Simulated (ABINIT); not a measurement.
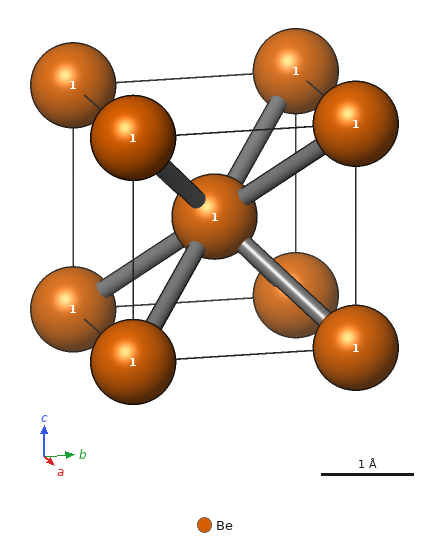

**Figure 1.** The structure as given in the input (ball-and-stick view of the cell 2 times as large as that of the calculation, set on its symmetry axes, seen slightly off an axis; atoms are numbered from 1 in the order of the input). Near neighbours in the crystal (not all of them lie inside the picture): Be has 8 Be at 2.17 Å.

# Electronic-structure run of Be (part 1 of 3)

System: Be (1 atom in the cell).
Method: Kohn-Sham DFT of a periodic cell, TB-mBJ, JTH PAW LDA v2.0, spin-polarised (ABINIT 10.8.3).

The structure derives from a Materials Project entry.

**The input**
```
# Datasets: ground state, then fixed potential
ndtset 2

# Pseudopotentials
pp_dirpath "./"
pseudos "Be.LDA_PW-JTH.xml"

# Structure
structure "poscar:POSCAR"
natom 1

# Plane-wave basis
ecut 25.0
pawecutdg 47.0

# Exchange and correlation
ixc -208012
usekden 1
pawxcdev 0

# Bands and occupations
occopt 4
tsmear 0.05 eV

# Spin
nsppol 2
spinat
     0.0000000000     0.0000000000    -0.1600000000

# SCF cycle
nstep 100
diemix 0.3
diemixmag 2.0
optforces 0
optstress 0

# Output
iomode 3
prtwf 0
prteig 0
prtebands 0
prtden1 1
prtkden1 1

# Dataset 1
kptopt1 1
ngkpt1 15 15 15
nshiftk1 1
shiftk1 0.0 0.0 0.0
nband1 6
tolvrs1 1.0e-7

# Dataset 2: bands along G-H-N-G-P-H
iscf2 -2
getden2 1
getkden2 1
nband2 10
nbdbuf2 2
tolwfr2 1.0e-12
kptopt2 -5
ndivsm2 5
prteig2 1
prtvol2 -3
kptbounds2
     0.0000000000     0.0000000000     0.0000000000
     0.5000000000    -0.5000000000     0.5000000000
     0.0000000000     0.0000000000     0.5000000000
     0.0000000000     0.0000000000     0.0000000000
     0.2500000000     0.2500000000     0.2500000000
     0.5000000000    -0.5000000000     0.5000000000
```

**File POSCAR**
```
Be
1.0
   -1.2531209513      1.2531209513      1.2531209513
    1.2531209513     -1.2531209513      1.2531209513
    1.2531209513      1.2531209513     -1.2531209513
Be
1
Direct
    0.0000000000      0.0000000000      0.0000000000  Be
```

Launch command:
```bash
abinit run.abi > log 2>&1
```

**Output**
```
.Version 10.8.3 of ABINIT
 DATASET    1 : space group Im -3 m (#229); Bravais cI (body-center cubic)
================================================================================
 Values of the parameters that define the memory need for DATASET  1.
     intxc =       0    ionmov =       0      iscf =       7    lmnmax =       8
     lnmax =       4     mgfft =      20  mpssoang =       2    mqgrid =    3001
     natom =       1  nloc_mem =       2    nspden =       2   nspinor =       1
    nsppol =       2      nsym =      48    n1xccc =       1    ntypat =       1
    occopt =       4   xclevel =       2
       mpw =         329          nfft =        8000          nkpt =         120
 PAW method is used; the additional fine FFT grid is defined by:
   mgfftf=        27    nfftf =     19683
================================================================================
================================================================================

 DATASET    2 : space group Im -3 m (#229); Bravais cI (body-center cubic)
================================================================================
 Values of the parameters that define the memory need for DATASET  2.
     intxc =       0    ionmov =       0      iscf =      -2    lmnmax =       8
     lnmax =       4     mgfft =      20  mpssoang =       2    mqgrid =    3001
     natom =       1  nloc_mem =       2    nspden =       2   nspinor =       1
    nsppol =       2      nsym =      48    n1xccc =       1    ntypat =       1
    occopt =       4   xclevel =       2
       mpw =         327          nfft =        8000          nkpt =          30
 PAW method is used; the additional fine FFT grid is defined by:
   mgfftf=        27    nfftf =     19683
================================================================================
================================================================================

--------------------------------------------------------------------------------
------------- Echo of variables that govern the present computation ------------
--------------------------------------------------------------------------------
 -outvars: echo values of preprocessed input variables --------
            acell      1.0000000000E+00  1.0000000000E+00  1.0000000000E+00 Bohr
              amu      9.01218200E+00
           diemix      3.00000000E-01
        diemixmag      2.00000000E+00
             ecut      2.50000000E+01 Hartree
           getden1          0
           getden2          1
          getkden1          0
          getkden2          1
             iscf1          7
             iscf2         -2
              ixc     -208012
           jdtset        1    2
           kptopt1          1
           kptopt2         -5
         kptrlatt       15    0    0      0   15    0      0    0   15
          kptrlen1     6.15238840E+01
          kptrlen2     3.00000000E+01
            natom           1
            nband1          6
            nband2         10
           nbdbuf1          0
           nbdbuf2          2
           ndtset           2
           ndivsm1          0
           ndivsm2          5
            ngfft          20      20      20
          ngfftdg          27      27      27
             nkpt1        120
             nkpt2         30
           nspden           2
           nsppol           2
            nstep         100
             nsym          48
           ntypat           1
           occopt           4
        optforces           0
        optstress           0
        pawecutdg      4.70000000E+01 Hartree
         pawxcdev           0
        prtebands           0
           prteig1          0
           prteig2          1
          prtkden           1
           prtvol1          0
           prtvol2         -3
            prtwf           0
            rprim     -2.3680554006E+00  2.3680554006E+00  2.3680554006E+00
                       2.3680554006E+00 -2.3680554006E+00  2.3680554006E+00
                       2.3680554006E+00  2.3680554006E+00 -2.3680554006E+00
           shiftk1     0.00000000E+00  0.00000000E+00  0.00000000E+00
           shiftk2     5.00000000E-01  5.00000000E-01  5.00000000E-01
          spgroup         229
           spinat      0.0000000000E+00  0.0000000000E+00 -1.6000000000E-01
           tolvrs1     1.00000000E-07
           tolvrs2     0.00000000E+00
           tolwfr1     0.00000000E+00
           tolwfr2     1.00000000E-12
           tsmear      1.83746611E-03 Hartree
            typat      1
          usekden           1
           useylm           1
            znucl        4.00000

================================================================================

 chkinp: Checking input parameters for consistency, jdtset=   1.

 chkinp: Checking input parameters for consistency, jdtset=   2.

================================================================================
== DATASET  1 ==================================================================

--- !DatasetInfo
iteration_state: {dtset: 1, }
dimensions: {natom: 1, nkpt: 120, mband: 6, nsppol: 2, nspinor: 1, nspden: 2, mpw: 329, }
cutoff_energies: {ecut:  25.0, pawecutdg:  47.0, }
electrons: {nelect:   4.00000000E+00, charge:   0.00000000E+00, occopt:   4.00000000E+00, tsmear:   1.83746611E-03, }
meta: {optdriver: 0, ionmov: 0, optcell: 0, iscf: 7, paral_kgb: 0, }
...

 Real(R)+Recip(G) space primitive vectors, cartesian coordinates (Bohr,Bohr^-1):
 R(1)= -2.3680554  2.3680554  2.3680554  G(1)=  0.0000000  0.2111437  0.2111437
 R(2)=  2.3680554 -2.3680554  2.3680554  G(2)=  0.2111437  0.0000000  0.2111437
 R(3)=  2.3680554  2.3680554 -2.3680554  G(3)=  0.2111437  0.2111437  0.0000000
 Unit cell volume ucvol=  5.3117248E+01 bohr^3
 Angles (23,13,12)=  1.09471221E+02  1.09471221E+02  1.09471221E+02 degrees

 Coarse grid specifications (used for wave-functions):

 getcut: wavevector=  0.0000  0.0000  0.0000  ngfft=  20  20  20
         ecut(hartree)=     25.000   => boxcut(ratio)=   2.17183

 Fine grid specifications (used for densities):

 getcut: wavevector=  0.0000  0.0000  0.0000  ngfft=  27  27  27
         ecut(hartree)=     47.000   => boxcut(ratio)=   2.05707

--- Pseudopotential description ------------------------------------------------
- pspini: atom type   1  psp file is ./Be.LDA_PW-JTH.xml
 Pseudopotential format is: paw10
 basis_size (lnmax)=  4 (lmn_size=  8), orbitals=   0   0   1   1
 Spheres core radius: rc_sph= 1.60727588
 Shapefunction is SIN type: shapef(r)=[sin(pi*r/rshp)/(pi*r/rshp)]**2
 Radius for shape functions =  1.40108027
 Compensation charge density is not taken into account in XC energy/potential

   1.53379709E+01                                ecore*ucvol(ha*bohr**3)
--------------------------------------------------------------------------------

================================================================================

--- !BeginCycle
iteration_state: {dtset: 1, }
solver: {iscf: 7, nstep: 100, nline: 4, wfoptalg: 10, }
tolerances: {tolvrs: 1.00E-07, }
...

     iter   Etot(hartree)      deltaE(h)  residm     vres2   difmagsph maxmagsph
 ETOT  1  -11.522266260786    -1.152E+01 3.394E+01 8.049E+02 2.303E-02 2.303E-02
 ETOT  2  -12.070607607914    -5.483E-01 3.765E-02 5.282E+02 1.620E-02 6.832E-03
 ETOT  3  -12.085806792744    -1.520E-02 3.611E-02 5.092E+01 1.665E-02 9.821E-03
 ETOT  4  -12.086849243231    -1.042E-03 1.765E-02 1.384E+01 7.434E-03 2.387E-03
 ETOT  5  -12.086304557168     5.447E-04 1.605E-03 6.870E+00 3.523E-03 1.137E-03
 ETOT  6  -12.085798470947     5.061E-04 1.656E-03 2.938E+00 9.462E-04 1.904E-04
 ETOT  7  -12.085824213059    -2.574E-05 1.640E-03 1.440E+00 2.185E-04 2.810E-05
 ETOT  8  -12.085880621449    -5.641E-05 2.151E-04 7.030E-01 1.481E-05 4.291E-05
 ETOT  9  -12.085887409902    -6.788E-06 4.875E-05 3.445E-01 1.237E-05 3.054E-05
 ETOT 10  -12.085886774486     6.354E-07 1.158E-04 1.688E-01 2.713E-05 3.413E-06
 ETOT 11  -12.085888224273    -1.450E-06 4.139E-05 8.270E-02 2.682E-06 6.096E-06
 ETOT 12  -12.085888343910    -1.196E-07 8.475E-05 4.053E-02 1.294E-06 4.801E-06
 ETOT 13  -12.085886258432     2.085E-06 3.013E-05 1.986E-02 3.400E-06 1.401E-06
 ETOT 14  -12.085886528498    -2.701E-07 6.053E-05 9.730E-03 1.084E-07 1.293E-06
 ETOT 15  -12.085886699116    -1.706E-07 2.037E-05 4.768E-03 1.176E-07 1.175E-06
 ETOT 16  -12.085887017077    -3.180E-07 4.051E-05 2.336E-03 1.164E-06 1.139E-08
 ETOT 17  -12.085887078905    -6.183E-08 1.320E-05 1.145E-03 0.000E+00 0.000E+00
 ETOT 18  -12.085887016561     6.234E-08 2.611E-05 5.609E-04 2.608E-08 2.971E-08
 ETOT 19  -12.085887004007     1.255E-08 8.347E-06 2.748E-04 8.770E-09 2.094E-08
 ETOT 20  -12.085886996693     7.314E-09 1.645E-05 1.347E-04 1.715E-08 0.000E+00
 ETOT 21  -12.085886995114     1.579E-09 5.198E-06 6.599E-05 8.098E-09 1.189E-08
 ETOT 22  -12.085886999955    -4.841E-09 1.021E-05 3.233E-05 1.052E-09 1.083E-08
 ETOT 23  -12.085887000368    -4.132E-10 3.206E-06 1.584E-05 0.000E+00 0.000E+00
 ETOT 24  -12.085886994687     5.681E-09 6.284E-06 7.763E-06 0.000E+00 0.000E+00
 ETOT 25  -12.085886996634    -1.947E-09 1.965E-06 3.804E-06 0.000E+00 0.000E+00
 ETOT 26  -12.085886999205    -2.571E-09 3.845E-06 1.864E-06 0.000E+00 0.000E+00
 ETOT 27  -12.085886997373     1.832E-09 1.200E-06 9.133E-07 0.000E+00 0.000E+00
 ETOT 28  -12.085886997749    -3.763E-10 2.344E-06 4.475E-07 0.000E+00 0.000E+00
 ETOT 29  -12.085886998318    -5.689E-10 7.310E-07 2.193E-07 0.000E+00 0.000E+00
 ETOT 30  -12.085886998582    -2.637E-10 1.426E-06 1.075E-07 0.000E+00 0.000E+00
 ETOT 31  -12.085886998788    -2.065E-10 4.446E-07 5.265E-08 0.000E+00 0.000E+00

 At SCF step   31       vres2   =  5.27E-08 < tolvrs=  1.00E-07 =>converged.

Result for kinetic energy density :

--------------------------------------------------------------------------------
 Total kinetic energy density [Ha/Bohr^3]
)     Maximum=    3.7503E-01  at reduced coord.    0.8519    0.8889    0.9630
)     Minimum=    9.4843E-03  at reduced coord.    0.7407    0.4815    0.2222
   Integrated=    2.0239E+00
 Spin up density      [Ha/Bohr^3]
)     Maximum=    1.8751E-01  at reduced coord.    0.8519    0.8889    0.9630
)     Minimum=    4.7422E-03  at reduced coord.    0.7407    0.4815    0.2222
   Integrated=    1.0119E+00
 Spin down density    [Ha/Bohr^3]
)     Maximum=    1.8751E-01  at reduced coord.    0.8519    0.8889    0.9630
)     Minimum=    4.7422E-03  at reduced coord.    0.7407    0.4815    0.2222
   Integrated=    1.0119E+00
 Magnetization (spin up - spin down) [Ha/Bohr^3]
)     Maximum=    0.0000E+00  at reduced coord.    0.9630    0.9630    0.9630
)     Minimum=    0.0000E+00  at reduced coord.    0.0000    0.0000    0.0000
   Integrated=    0.0000E+00
 Relative magnetization (=zeta, between -1 and 1)
)     Maximum=    0.0000E+00  at reduced coord.    0.9630    0.9630    0.9630
)     Minimum=    0.0000E+00  at reduced coord.    0.0000    0.0000    0.0000
--------------------------------------------------------------------------------

--- !ResultsGS
iteration_state: {dtset: 1, }
comment   : Summary of ground state results
lattice_vectors:
- [ -2.3680554,   2.3680554,   2.3680554, ]
- [  2.3680554,  -2.3680554,   2.3680554, ]
- [  2.3680554,   2.3680554,  -2.3680554, ]
lattice_lengths: [   4.10159,    4.10159,    4.10159, ]
lattice_angles: [109.471, 109.471, 109.471, ] # degrees, (23, 13, 12)
lattice_volume:   5.3117248E+01
convergence: {deltae: -2.065E-10, res2:  5.265E-08, residm:  4.446E-07, diffor:  0.000E+00, }
etotal    :  -1.20858870E+01
entropy   :   0.00000000E+00
fermie    :   2.88202335E-01
cartesian_stress_tensor: null
pressure_GPa: null
xred      :
- [  0.0000E+00,   0.0000E+00,   0.0000E+00, Be]
cartesian_forces: null
force_length_stats: {min: null, max: null, mean: null, }
...

 Integrated electronic and magnetization densities in atomic spheres:
 ------------------------------------------------------------------------------------------------------------
 Radius=ratsph(iatom), smearing ratsm=  0.0000. Diff(up-dn)=approximate z local magnetic moment.
    Atom    Radius    up_density   dn_density  Total(up+dn)  Diff(up-dn)
    1 Be   1.60728     1.303769     1.303769      2.607538    -0.000000
 ------------------------------------------------------------------------------------------------------------
  Sum:                 1.303769     1.303769      2.607538    -0.000000
 Total magnetization (from the atomic spheres):               -0.000000
 Total magnetization (exact up - dn):                         -0.000000

================================================================================

 ----iterations are completed or convergence reached----

 Mean square residual over all n,k,spin=   47.489E-11; max=  44.456E-08
 reduced coordinates (array xred) for    1 atoms
       0.000000000000      0.000000000000      0.000000000000
 rms dE/dt=  0.0000E+00; max dE/dt=  0.0000E+00; dE/dt below (all hartree)
    1       0.000000000000      0.000000000000      0.000000000000

 cartesian coordinates (angstrom) at end:
    1      0.00000000000000     0.00000000000000     0.00000000000000
 length scales=  1.000000000000  1.000000000000  1.000000000000 bohr
              =  0.529177210544  0.529177210544  0.529177210544 angstroms
 Fermi (or HOMO) energy (hartree) =   0.28820   Average Vxc (hartree)=  -0.38874
 Magnetization (Bohr magneton)=  8.38278114E-10
 Total spin up =  2.00000000E+00   Total spin down =  2.00000000E+00
 Eigenvalues (hartree) for nkpt= 120  k points, SPIN UP:
 kpt#   1, nband=  6, wtk=  0.00030, kpt=  0.0000  0.0000  0.0000 (reduced coord)
  -3.55052   -0.16061    1.00704    1.00704    1.00704    1.43666
      occupation numbers for kpt#   1
   1.00000    1.00000    0.00000    0.00000    0.00000    0.00000
 prteigrs : prtvol=0 or 1, do not print more k-points.

 Eigenvalues (hartree) for nkpt= 120  k points, SPIN DOWN:
 kpt#   1, nband=  6, wtk=  0.00030, kpt=  0.0000  0.0000  0.0000 (reduced coord)
  -3.55052   -0.16061    1.00704    1.00704    1.00704    1.43666
      occupation numbers for kpt#   1
   1.00000    1.00000    0.00000    0.00000    0.00000    0.00000
 prteigrs : prtvol=0 or 1, do not print more k-points.

--- !EnergyTerms
iteration_state     : {dtset: 1, }
comment             : Components of total free energy in Hartree
kinetic             :  2.02385386029689E+00
hartree             :  1.10729608795759E+00
xc                  : -1.22676464551214E-01
Ewald energy        : -6.14720998266479E+00
psp_core            :  2.88756881313975E-01
local_psp           : -4.56701162754847E+00
PAW spherical_terms : -4.66889643356574E+00
internal            : -1.20858876787618E+01
'-kT*entropy'       :  6.79973338119249E-07
total_energy        : -1.20858869987884E+01
total_energy_eV     : -3.28873739249312E+02
...

--- !EnergyTermsDC
iteration_state     : {dtset: 1, }
comment             : '"Double-counting" decomposition of free energy'
band_energy         : -6.94992259822060E+00
Ewald energy        : -6.14720998266479E+00
psp_core            :  2.88756881313975E-01
xc_dc               : -2.02727647494736E-01
PAW spherical_terms :  9.25215661852367E-01
internal            : -1.20858876852138E+01
'-kT*entropy'       :  6.79973338119249E-07
total_energy_dc     : -1.20858870052404E+01
total_energy_dc_eV  : -3.28873739424880E+02
...
```

The TB-mBJ band structure behind this needed 2.6 min of wall time on one thread of Arm Neoverse V1. The host was shared with other jobs, which can slow a run.
